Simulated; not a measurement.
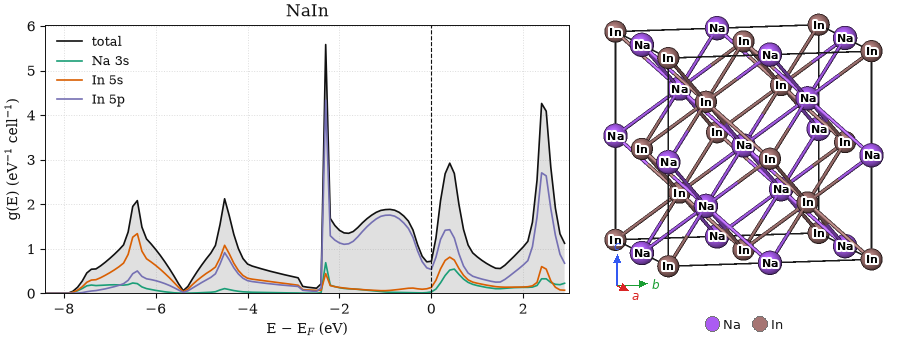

Density of states, beside the structure. Energies are counted from the Fermi level. The partial curves are projected on Löwdin-orthogonalised atomic shells.

Input of the run:

```
crystal:
  lattice:
    - [0.0, 3.666, 3.666]
    - [3.666, 0.0, 3.666]
    - [3.666, 3.666, 0.0]
  atoms:
    - { symbol: Na, position: [0.0, 0.0, 0.0] }
    - { symbol: Na, position: [0.25, 0.25, 0.25] }
    - { symbol: In, position: [0.5, 0.5, 0.5] }
    - { symbol: In, position: [0.75, 0.75, 0.75] }
basis:
  ecutwfc: 610
kpoints:
  mp_grid: { grid: [4, 4, 4] }
hamiltonian:
  xc: pbe
scf:
  occupations: { method: gaussian, width: 0.1 }
output:
  forces: true
  stress: true
  eigenvalues: true
  dos: { projected: true }
```

Run as:
```bash
dft run input.yaml --threads 1 --pin off --max-ram 1331MiB --backend cpu --events-out ev --progress --plain --runs-dir out
```

Metal or insulator, and how many states lie at the Fermi level?

It is a metal. The density of states at the Fermi level isn't well fixed here: it changes fast, and within 0.3 eV it runs from 0.71 to 2.7 per eV and cell.

Where is the tallest peak in the window, and which states make it?

The tallest peak in the window is at −2.3 eV; by projected weight it is In 5p (80 %).

The k mesh is coarse for this system.

Run time: the PBE single point behind this (4 atoms in its input) took 4.3 s of wall time on one thread (processor not recorded). The program was a development build.
